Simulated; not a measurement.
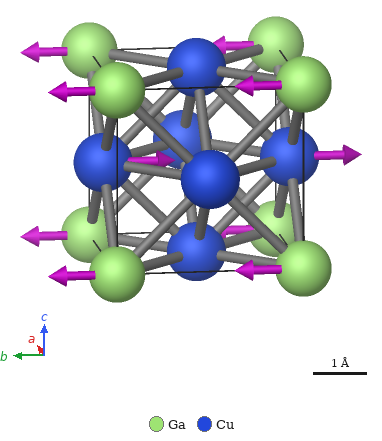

One vibrational mode of solid GaCu3 at the zone centre. The purple arrows give the relative displacements of the atoms. The picture is a ball-and-stick view of the cell of the calculation, seen from a free direction.

The calculation used DFT LDA, scalar-relativistic, plane waves, PAW.

Input
```yaml
crystal:
  lattice:
    - [3.5910353391, 0.0, 0.0]
    - [0.0, 3.5910353391, 0.0]
    - [0.0, 0.0, 3.5910353391]
  atoms:
    - { symbol: Ga, position: [0.0, 0.0, 0.0] }
    - { symbol: Cu, position: [0.5, 0.0, 0.5] }
    - { symbol: Cu, position: [0.5, 0.5, 0.0] }
    - { symbol: Cu, position: [0.0, 0.5, 0.5] }
basis:
  ecutwfc: 420
kpoints:
  mp_grid: { grid: [12, 12, 12] }
hamiltonian:
  xc: lda
scf:
  occupations: { method: fermi_dirac, width: 0.15 }
output:
  eigenvalues: true
phonons:
  method: dfpt
  eigenvectors: true
```

The frequencies depend somewhat on the k-mesh and the smearing.

Describe the mode and give its frequency.

Answer. This is the T₁u mode (triply degenerate; one member of the set is drawn) at 166 cm⁻¹, optical level 2 of 3, counted from below, infrared-active by symmetry. All motion is along b; the kinetic energy is shared as Ga 50 %, Cu 50 %. In this calculation the crystal has no gap, so free carriers would screen its infrared response.

Cost: the LDA phonon run behind this needed 5.7 min of wall time on one thread (processor not recorded). The program was a development build.
